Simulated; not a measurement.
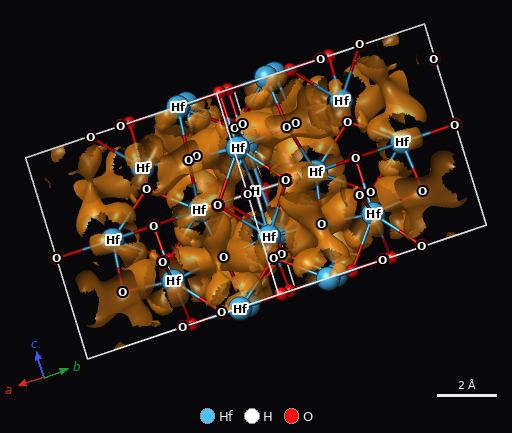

*H on an oxygen site in HfO2 (48-site supercell, charge −1 at the neutral defect's positions). Change of density from the neutral defect, for each electron added, positive where density is gained: orange surfaces at +0.003, none at −0.003 1/Å³, in the supercell (defect at the centre) seen at an oblique angle (the regions close to the nuclei are left out). Cores are masked to 1.0 Å (Hf), 0.4 Å (H) and 0.6 Å (O).*

Host space group P2_12_12; k mesh 2×2×2, Gaussian smearing of 0.05 eV; spin-polarised; the charge is compensated by a uniform background, with no correction for the cell's size. The host cell comes from a database of computed structures, not from a measurement. Periodic copies of the defect are only 8.7 Å apart, so its states may overlap. The defect started at one place with small seeded moments; other sites and spin states weren't tried.

All numbers below come from DFT PBE, scalar-relativistic, plane waves, PAW.

Core electrons are frozen (PAW), so the fields are smoothed inside the atomic spheres.

Q: Where does the charge come from or go?

A: The map is the change of the whole density, so it holds the host's screening as well as the carrier: under 10 % of it stands above the even share that like atoms far from the site hold, and about 15 % lies on the five atoms within 2.3 Å of the site, out of 48. Shares are sums over atomic cells sized by the Bader volumes. Neither charge state keeps a moment in this calculation; in the one with an odd electron count both spins share partly filled bands, which isn't shown to be the ground state. The charged cell has no gap at its Fermi level and the moment changes by less than the charge: the charge is exchanged largely with partly filled bands or levels, so in this small cell it isn't a clean charge state of the defect, whatever the isolated defect does. The neutral cell has no gap at its Fermi level: its highest electrons sit in a partly filled band, so moments needn't be whole; PBE's narrow gaps, its spreading of carriers and the small cell can add to this.

Run times: 5.9 min (charged defect), 26 s (perfect supercell) and 4.9 min (neutral defect), on 4 threads of Arm Neoverse V1, on a shared host.
